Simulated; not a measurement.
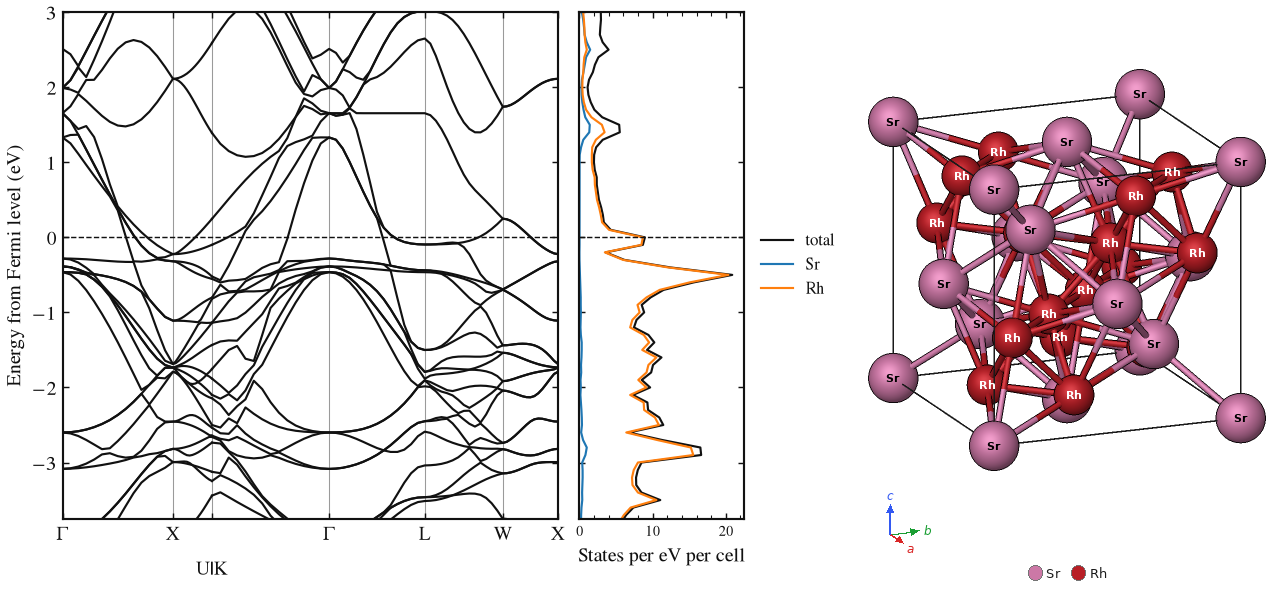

Write a caption that states what the plot shows.

Band structure and density of states of SrRh2, space group Fd-3m (No. 227), 6 atoms in the cell, beside the structure. DFT r2SCAN, scalar-relativistic, plane waves, PAW, no spin polarisation, 8×8×8 k mesh, 500 eV cutoff, Gaussian smearing of 0.1 eV. Energies are counted from the Fermi level. The partial curves are projected on Löwdin-orthogonalised atomic shells.

A metal: 4 bands cross the Fermi level along this path. Bands cross the Fermi level on every line of the path. At Γ the nearest levels lie 0.28 eV below and 1.33 eV above the Fermi level. The density of states at the Fermi level isn't well fixed here: it changes fast, and within 0.3 eV it runs from 3.2 to 9 per eV and cell.

The r2SCAN single point behind this (6 atoms in its input) took 57 s of wall time on one thread of Intel Xeon 6975P-C (Granite Rapids). The host was shared with other jobs. The program was a development build.
